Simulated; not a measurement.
# Run report: EuGePd, molecular dynamics (part 1 of 5)

- system: EuGePd (disordered cell, 18 atoms in the cell)
- method: DFT PBEsol, scalar-relativistic, plane waves, PAW, spin-polarised

The structure derives from an entry of the Crystallography Open Database. It belongs to a series of runs on one base structure; here: melt, thermostat set to 2400 K. Figures and captions count atoms from 1; the log counts them from 0 in places.

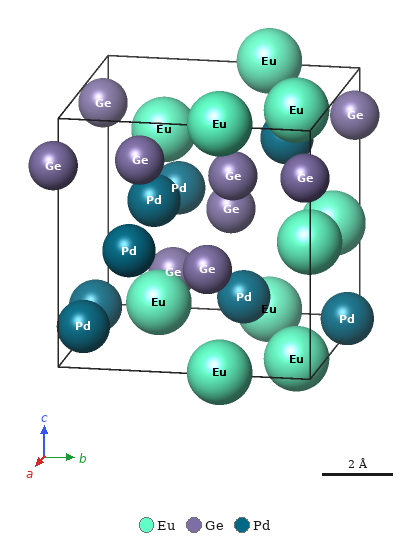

*The input geometry (spheres-only view of the cell of the calculation, seen slightly off an axis). An atom can appear more than once, as a periodic image.*

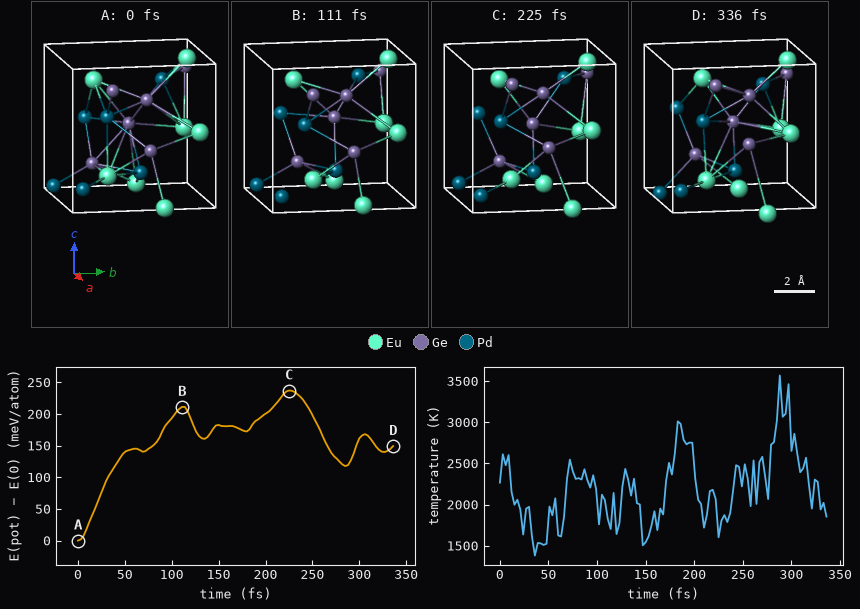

*Frames of the molecular dynamics (ball-and-stick, simulation cell, seen slightly off an axis) above the curves, on which the letters mark them.*

The trajectory kept here has 113 frames over 336 fs. The temperature starts at 2267 K, ranges from 1380 to 3568 K and averages 2386 K over the second half. The potential energy ends 149.3 meV/atom above its first value. With the common drift removed, the root-mean-square displacement is 0.51 Å, and Ge8 has moved furthest (0.96 Å).

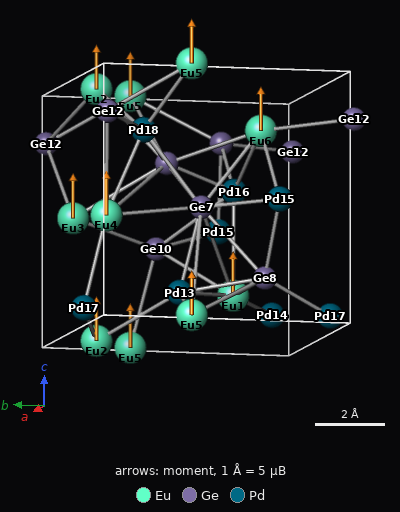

*Magnetic moments of the sites as orange arrows (ball-and-stick view of the cell of the calculation, seen at an oblique angle; atoms are numbered from 1 in the order of the input); small moments hardly show. The run is collinear, so the axis drawn is arbitrary.*

Site moments: Eu3 (6.68 μB); Eu2 (6.59 μB); Eu5 (6.58 μB); Eu1 (6.56 μB); Eu4 (6.55 μB); Eu6 (6.54 μB); Pd16 (−0.06 μB). They are counted near the atoms and needn't add up to the moment of the cell.

These pictures come from the run below.

## Input
```yaml
crystal:
  lattice:
    - [7.3907213352, 0.0, 0.0]
    - [0.0, 7.3907213352, 0.0]
    - [0.0, 0.0, 7.3907213352]
  atoms:
    - { symbol: Eu, position: [0.6111357941, 0.3226724437, 0.1776958839], spin: 7.32 }
    - { symbol: Eu, position: [0.6287162932, 0.8727712948, 0.9829034488], spin: 7.32 }
    - { symbol: Eu, position: [0.724305003, 0.9437177424, 0.4800324353], spin: 7.32 }
    - { symbol: Eu, position: [0.2149067101, 0.9355830803, 0.4264400357], spin: 7.32 }
    - { symbol: Eu, position: [0.0046691817, 0.6417138021, 0.0119473661], spin: 7.32 }
    - { symbol: Eu, position: [0.3124655709, 0.2841952306, 0.7957875558], spin: 7.32 }
    - { symbol: Ge, position: [0.260773158, 0.539470581, 0.4770393112] }
    - { symbol: Ge, position: [0.1968320134, 0.2973783005, 0.1949786134] }
    - { symbol: Ge, position: [0.8902125494, 0.3014346345, 0.8197234704] }
    - { symbol: Ge, position: [0.8801990896, 0.5684390487, 0.3903461578] }
    - { symbol: Ge, position: [0.556758739, 0.6057908685, 0.6875809093] }
    - { symbol: Ge, position: [1.0114571908, 0.9820758662, 0.8120961027] }
    - { symbol: Pd, position: [0.3427304604, 0.6066770038, 0.1463092547] }
    - { symbol: Pd, position: [0.9302712609, 0.0857517155, 0.1494188573] }
    - { symbol: Pd, position: [0.0124467645, 0.283068033, 0.4852662057] }
    - { symbol: Pd, position: [0.6461282056, 0.3103068257, 0.5965925224] }
    - { symbol: Pd, position: [0.2924846689, 1.0080315053, 0.0659928224] }
    - { symbol: Pd, position: [0.2852950418, 0.7672380098, 0.7802094786] }
basis:
  ecutwfc: 420
kpoints:
  mp_grid: { grid: [1, 1, 1] }
hamiltonian:
  xc: pbesol
scf:
  occupations: { method: gaussian, width: 0.1 }
  lower_state_search: "off"
  convergence: { dr2_threshold: 1.0e-06 }
output:
  forces: true
  stress: true
  eigenvalues: true
  populations: true
magnetization:
  spin_polarized: true
md:
  timestep: 3.0
  n_steps: 112
  ensemble: nvt_langevin
  friction: 0.04
  temperature: 2400
  initial_velocities: maxwell_boltzmann
  seed: 266160
```

Launched with:
```bash
dft run input.yaml --threads 8 --pin off --max-ram 14336MiB --backend cpu --events-out ev --progress --plain --runs-dir out
```

## Log
```
Warning: md: disabling space-group detection — thermal motion breaks the input geometry's symmetry, so no spatial operation reduces the k-mesh or symmetrises the density; time reversal is kept, so that k and −k are solved as one point where they differ and the mesh holds both, and exact exchange and, on two spinor components, a DFT+U term hold to it where the run has them: on two components no moment then forms, and a state that bears one, which a typed moment (crystal.atoms[].spin; refused beside efield: under a hybrid functional) reaches, can lie lower, under hf by electronvolts; crystal.symmetry.detect: false (a key that needs symmetry detection or time reversal refuses this as the deck is read) with time_reversal: false beside it drops time reversal too
Warning: scf.convergence.dr2_threshold = 1e-6 eV is looser than this run's default, which is 1e-7 eV or tighter. The error in the forces grows as the threshold's square root, so leave the key out unless less accurate forces are enough
Warning: output.stress: scf.convergence.dr2_threshold = 1e-6 eV is looser than the 1.8e-9 eV advised for a printed stress (1e-10 eV for each atom of the cell: 18). What an SCF threshold leaves in a stress goes as its square root, and in the free energy as the threshold itself, and one threshold admits the most on a small cell: of the crystals measured, under no hybrid functional and no lock of the moments, on runs that ended without the residual-converged pass, on stresses that held no estimate of that error, the worst erred by over 100 MPa in a component at 1e-7 eV an atom and by under 5 at 1e-10. Set scf.convergence.dr2_threshold to 1.8e-9 eV or tighter. The threshold is an SCF's pass mark: one that does not reach it within its budget of iterations ends unconverged, or closes short of it on a stop that the run arms, and scf.convergence.dr2_threshold's page says what that costs each kind of run
Eu: projections on atomic orbitals take those of the free atom [Kr 4d10] 4f7 5s2 5p6 5d0 6s2, of charge +0.00 (hamiltonian.pseudopotentials.projection_atoms); the dataset's partial waves leave at most 1.0e-3 of an orbital's norm unspanned inside its sphere
Engine: dft, aarch64-unknown-linux-gnu
Pseudopotentials: kind: paw
Pseudopotential: Eu, paw, valence charge 17, recommended cutoff 420 eV (normal), Eu.paw
Pseudopotential: Ge, paw, valence charge 14, recommended cutoff 420 eV (normal), Ge.paw
Pseudopotential: Pd, paw, valence charge 18, recommended cutoff 420 eV (normal), Pd.paw
Functional definition: PBEsol
  exchange = pbesol_x
  correlation = pbesol_c
Crystal: 18 atoms, lattice volume = 403.702 Å³
Basis set: ecut = 420 eV, 7881 PW (Γ), exchange–correlation on 100×100×100 points (8 copies of the dense FFT grid, shifted against one another)
Bands: 203, of which v1, the nominal top of the filled ones, is band 147 counted from 1 (146 counted from 0)
Symmetry: 1 space group operations
k-points: 1
Non-local potential: Eu, projectors of the file, l = 0: 3, l = 1: 2, l = 2: 2, l = 3: 3
Non-local potential: Ge, projectors of the file, l = 0: 2, l = 1: 2, l = 2: 3, l = 3: 1
Non-local potential: Pd, projectors of the file, l = 0: 2, l = 1: 2, l = 2: 2, l = 3: 1
PAW form: soft (Blöchl's): semilocal exchange-correlation on the pseudo side does not see the compensation charge
PAW frozen core: Eu, regenerated for the run's functional, and the local potential with it (the file was generated under x = pbe(κ = 0.804, μ = 0.2195149727645171), c = pbe(β = 0.06672455060314922))
PAW frozen core: Ge, regenerated for the run's functional, and the local potential with it (the file was generated under x = pbe(κ = 0.804, μ = 0.2195149727645171), c = pbe(β = 0.06672455060314922))
PAW frozen core: Pd, regenerated for the run's functional, and the local potential with it (the file was generated under x = pbe(κ = 0.804, μ = 0.2195149727645171), c = pbe(β = 0.06672455060314922))
PAW one-centre angular grid: Eu, 590 points (default); XC on 64 Gauss nodes
PAW one-centre angular grid: Ge, 590 points (default); XC on 64 Gauss nodes
PAW one-centre angular grid: Pd, 590 points (default); XC on 64 Gauss nodes
Initial density: superposition of atomic densities (chi_scale 0.1, normalization cell)
Starting moments: Σ|m| = 43.92 μB on 6 of 18 sites
Initial wavefunctions: pseudopotential atomic-orbital guess
Functional: x = pbesol(κ = 0.804, μ = 0.12345679012345678), c = pbesol(β = 0.046)
```

Time and hardware: the PBEsol dynamics run behind this (18 atoms in its input) took 9.3 min (wall time) on 8 threads of Arm Neoverse V1, with a peak memory of 0.91 GiB. The host was shared, and the program was a development build.
